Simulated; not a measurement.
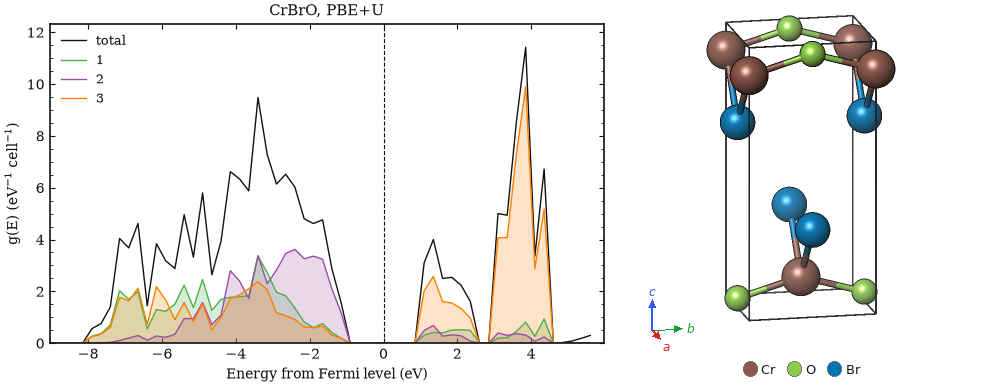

Density of states, beside the structure. Energies are counted from the Fermi level. The partial curves are projected on Löwdin-orthogonalised atomic shells.

System: CrBrO, space group Pmmn, 6 atoms in the cell, a database entry, rescaled; a = 3.88 Å, b = 3.25 Å, c = 8.40 Å, α = 90.00°, β = 90.00°, γ = 90.00°.

Method: DFT with PBE, PAW plane waves, Ueff = 5.23 eV on Cr d, spin-polarised, 5×6×3 k mesh, 420 eV cutoff.

Q: Assign each number in the legend. The candidates: Br 4p, Cr 3d, O 2p.

A: 1 is O 2p; 2 is Br 4p; 3 is Cr 3d.

Q: Is there a gap at the Fermi level, and how wide?

A: There is a gap; over the k points computed it is 2.07 eV.

This magnetic state lies 7 meV an atom above the lowest one found. The atoms aren't at rest in this cell (largest force 1.3 eV/Å), so the relaxed material can differ. The cell is at 8 GPa in this functional.

Timing: the run behind this (6 atoms in its input) took 72 s on one thread (processor not recorded). The program was a development build.
